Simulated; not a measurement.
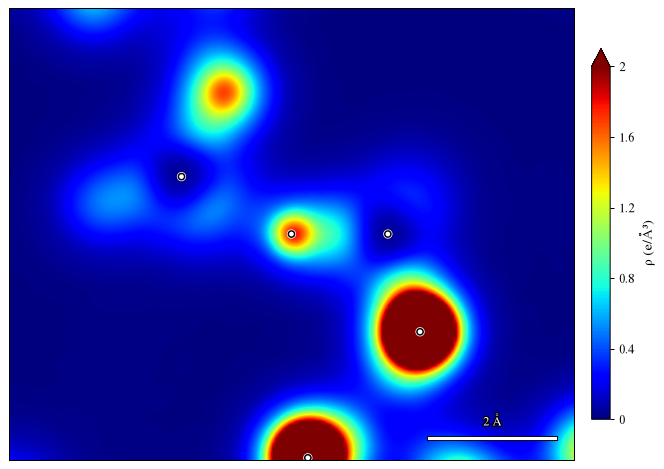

A point defect in SiO2, in a 48-site supercell (relaxed): valence pseudo-density, on a plane through the defect site (centre) and two of its neighbours; periodic copies of the defect may show near the edges. Circles mark nuclei.

Host space group Ima2; k mesh 1×2×1, Gaussian smearing of 0.05 eV; spin-polarised. The whole host distorts in the relaxation (its database cell isn't a minimum at this level), so more than the defect changes. Periodic copies of the defect are only 8.0 Å apart, so its states may overlap. The defect started at one place with small seeded moments; other sites and spin states weren't tried.

The calculation used DFT PBE, scalar-relativistic, plane waves, PAW.

> Which defect is it: interstitial Li, H on an oxygen site or interstitial H?

H on an oxygen site: the site holds an atom whose density differs from that of its host twins. Counted by group (filled d shells left out), the cell holds 5 valence electrons fewer than the perfect one, and a moment of 1.0 μB.

Cost: 3 timed runs behind this (inputs of 48 atoms) took 2.5 s to 1.8 min of wall time each, on 4 threads of Intel Xeon 6975P-C (Granite Rapids). The machines were shared, so the times are rough. The program was a development build.
